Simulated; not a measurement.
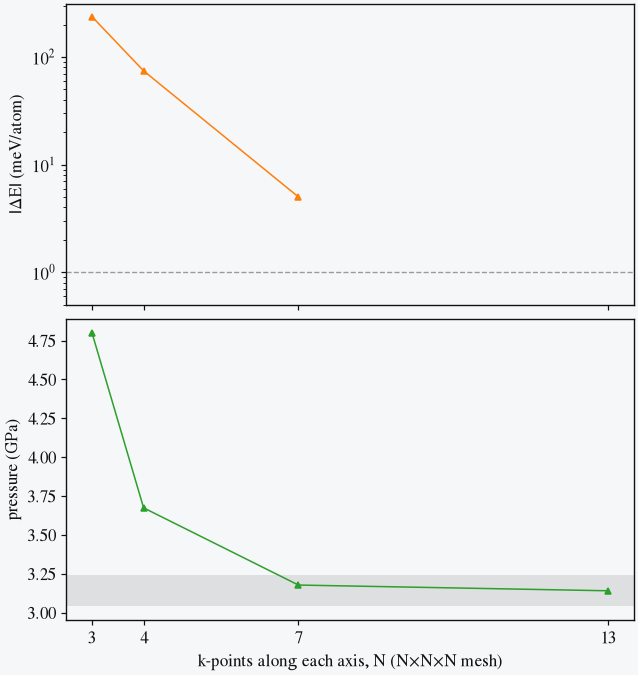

Convergence test: the k-point mesh is varied and all else is held.
The run: InSb (F-43m, 2 atoms in the cell), by DFT, PBE, PAW with the program's default frozen-core files, scalar-relativistic; cutoff 420 eV, Fermi–Dirac smearing of 0.05 eV.
ΔE is the free energy less its value at the densest setting, 13×13×13.
Dashed lines or grey bands mark the tolerance: 1 meV/atom and 0.1 GPa.

### What is enough for the free energy to 1 meV/atom?

The free energy at the last setting but one, 7×7×7, is still more than 1 meV/atom from the densest setting's value, so the scan doesn't show it converged. It is off by 240 meV/atom at 3×3×3, 74 meV/atom at 4×4×4 and 5 meV/atom at 7×7×7 (always above it).

### And the pressure, to 0.1 GPa?

The pressure is within 0.1 GPa of the densest setting's value from 7×7×7 on. It is 4.80 GPa at 3×3×3, 3.67 GPa at 4×4×4 and 3.14 GPa at 13×13×13.

Cost: 4 timed runs behind this (inputs of 2 atoms) needed 3 to 10 s of wall time each, on one thread (processor not recorded). The program was a development build.
